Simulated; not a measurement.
```cif
data_structure
_symmetry_space_group_name_H-M 'P 1'
_symmetry_Int_Tables_number 1
_cell_length_a 4.0871
_cell_length_b 4.0871
_cell_length_c 27.9743
_cell_angle_alpha 90.000
_cell_angle_beta 90.000
_cell_angle_gamma 120.000
_cell_volume 404.69
loop_
_atom_site_label
_atom_site_type_symbol
_atom_site_fract_x
_atom_site_fract_y
_atom_site_fract_z
_atom_site_occupancy
In1 In 0.00000 0.00000 0.00558 1
In2 In 0.66667 0.33333 0.33891 1
In3 In 0.33333 0.66667 0.67225 1
In4 In 0.00000 0.00000 0.10660 1
In5 In 0.66667 0.33333 0.43993 1
In6 In 0.33333 0.66667 0.77327 1
Se1 Se 0.33333 0.66667 0.29340 1
Se2 Se 0.00000 0.00000 0.62673 1
Se3 Se 0.66667 0.33333 0.96007 1
Se4 Se 0.66667 0.33333 0.15212 1
Se5 Se 0.33333 0.66667 0.48545 1
Se6 Se 0.00000 0.00000 0.81879 1
```

Space group R3m.

The calculation used an electronic-structure code, DFT PBE, scalar-relativistic, plane waves, PAW.

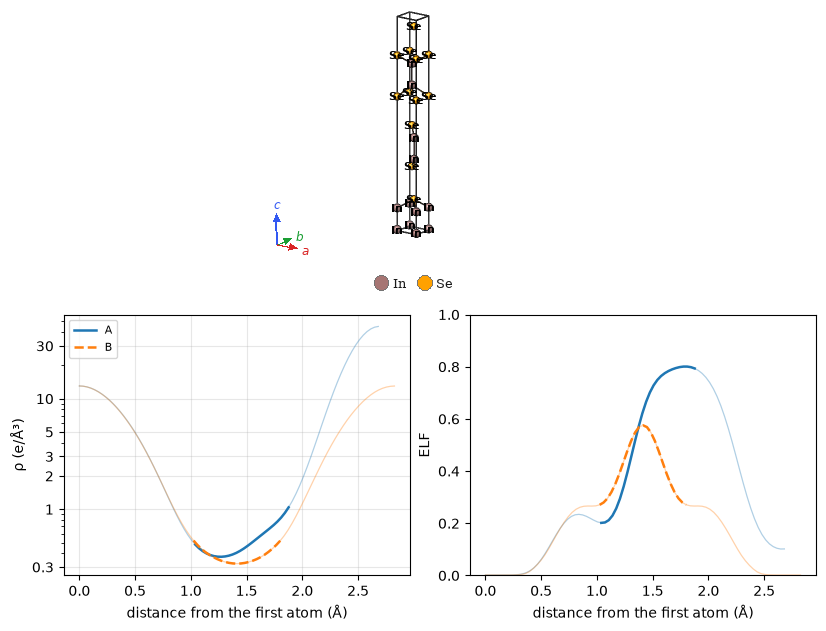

InSe. Valence electron density and ELF along straight lines between neighbouring atoms. Thin, pale parts lie inside the atomic spheres. The structure is drawn too.

The density is the valence pseudo-density of a PAW calculation; it isn't the true density close to the nuclei.

Question: Which curve belongs to which contact (In–In and In–Se)? The first atom named is at distance zero.

Answer: Curve A: In–Se (2.68 Å): ρ at the midpoint is about 0.38 e/Å³; the ELF is about 0.50 at the midpoint. Curve B: In–In (2.83 Å): ρ is about 0.32 e/Å³ halfway; the ELF reaches about 0.60 near the midpoint.

Time and hardware: a run of the PBE cell relaxation behind this (4 atoms in its input) took 8 min on 2 threads of Intel Xeon 6975P-C (Granite Rapids), with a peak memory of 0.93 GiB. The command was `dft run input.yaml --threads 2 --pin off --max-ram 7168MiB --backend cpu --events-out ev --progress --plain --runs-dir out`. The host was shared with other jobs. The program was a development build.
